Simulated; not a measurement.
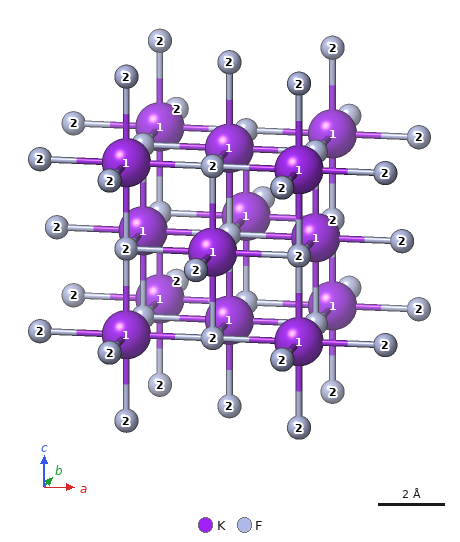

Reference structure: a symmetric starting cell of KF. Style: ball-and-stick. Shown: the conventional cell (4 times the calculation's cell), slightly off an axis. Lengths and directions refer to the drawn axes.

Theory: DFT PBE, scalar-relativistic, plane waves, PAW. Settings: plane-wave cutoff 420 eV; k-point mesh 8 × 8 × 8; occupations gaussian; smearing width 0.02 eV; no spin polarisation.

The variant: All lengths are scaled by +0.5 % (volume +1.5 %), the atoms keeping their fractional coordinates. No relaxation follows. The starting cell wasn't computed here and needn't be at equilibrium, so the pressure needn't be due to the change alone.

**What is the effect?**

The pressure is 0.8 GPa (not all of it need come from the change, since the unchanged cell can be under pressure at this level too). All forces vanish by symmetry. Some distances before and after: F–K 2.674 → 2.687 Å. The space group stays Fm-3m (No. 225).

Run time: the PBE single point behind this (2 atoms in its input) took 1.3 s of wall time on one thread (processor not recorded). Command: `dft run input.yaml --threads 1 --pin off --max-ram 1331MiB --backend cpu --events-out ev --progress --plain --runs-dir out`. The program was a development build.
